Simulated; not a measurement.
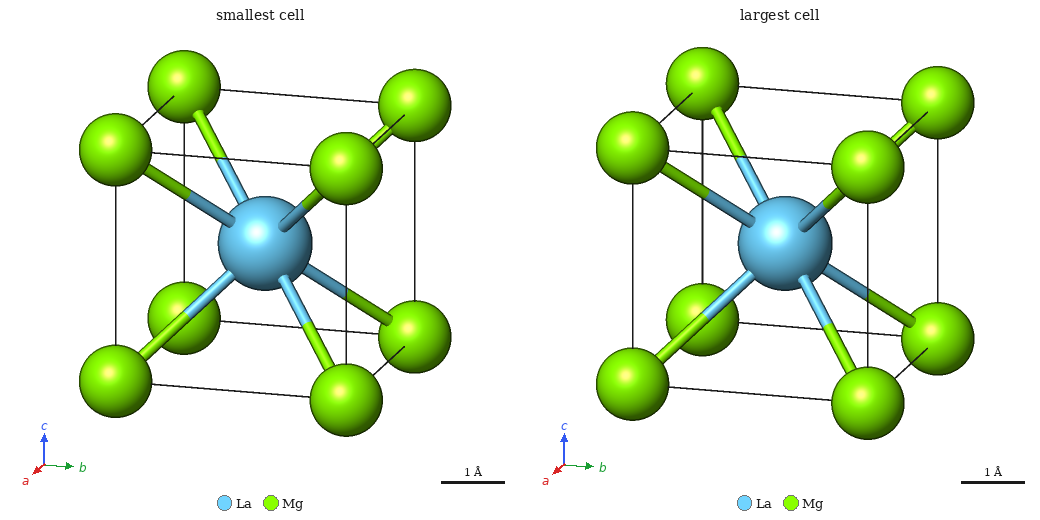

LaMg, caesium chloride (CsCl, B2) type, space group Pm-3m (No. 221), relaxed (cell and atoms, zero pressure) with four choices of dispersion term on top of PBEsol; the smallest and the largest of the relaxed conventional cells are drawn to one scale (sticks follow a distance rule). The start was a structure as deposited in the Crystallography Open Database.

Alike in all runs: unnamed code; functional PBEsol; potentials built-in PAW; cutoff 420 eV; k mesh 7 × 7 × 7 on the run's cell of 2 atoms; occupations fermi-dirac, width 0.05 eV; no spin polarisation; no spin-orbit coupling. All runs are metallic.

```tsv
level	volume (Å³/atom)	a (Å)
D3(BJ)	?	?
D3(BJ)-ATM	28.47	3.847
none	30.04	3.917
D4	29.44	3.890
```

Q: What does D3(BJ) give?

A: Volume 28.30 Å³/atom; a 3.839 Å. That is the smallest volume of all.

Q: Order the levels by the relaxed volume, smallest first.

A: D3(BJ) (28.30 Å³/atom), D3(BJ)-ATM (28.47 Å³/atom), D4 (29.44 Å³/atom), none (30.04 Å³/atom). Rows within a few tenths of a per cent can't be told apart.

Caveat: the plane-wave basis is chosen anew once the cell has moved, so the energies of steps on either side of that aren't comparable; pairwise dispersion terms can overbind metals strongly.

Cost: 4 timed runs behind this (inputs of 2 atoms) needed 3.9 to 5.2 s of wall time each, on 2 threads of Arm Neoverse V1. Of these: PBEsol cell relaxation, 3.9 s; PBEsol+D4 cell relaxation, 4.4 s; PBEsol+D3(BJ) cell relaxation, 5.2 s. The times give a sense of scale, and aren't a controlled comparison. The hosts were shared with other jobs. The program was a development build.
